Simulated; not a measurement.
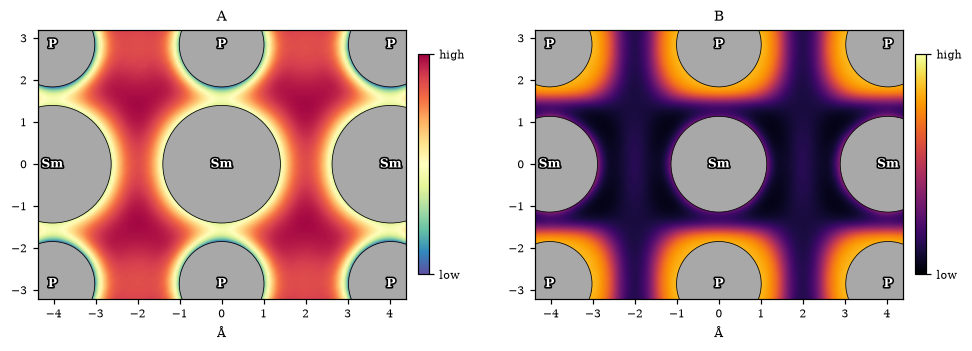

SmP: 2 fields on the (11̄0) plane of the calculation cell, with unlabelled colour scales. Grey discs cover the atomic cores.

Space group Fm-3m; computed pressure about 5 GPa in this cell; not the lowest SCF solution found, which lies 4 meV/atom lower; Hubbard U of 6 eV on Sm f only; site moments Sm: +5.0 μB (×2) in one cell of 4 atoms, with smaller moments on P (up to −0.09 μB) (parallel moments (a ferromagnetic arrangement) in this solution); spin-polarised.

The calculation used an electronic-structure code, DFT, PAW plane waves, PBE+U.

```xyz
4
Lattice="0.0000 2.8494 2.8494 2.8494 0.0000 2.8494 5.6988 5.6988 0.0000" Properties=species:S:1:pos:R:3 pbc="T T T"
Sm    0.0000    0.0000    0.0000
Sm    2.8494    2.8494    0.0000
P     2.8494    2.8494    2.8494
P     5.6988    5.6988    2.8494
```

Q: Which field does each panel show? The fields are: electron localisation function and electrostatic potential energy of an electron.

A: Panel A: electrostatic potential energy of an electron (low next to the atoms, rising into the space between them). Panel B: electron localisation function. From the grid: Sm–P (2.85 Å): the ELF peaks at about 0.85 in the valence shell of P, 0.9 Å from its nucleus, and drops to about 0.20 between the two atoms.

The run behind this (4 atoms in its input) took 3.9 min of wall time on one thread (processor not recorded). The program was a development build.
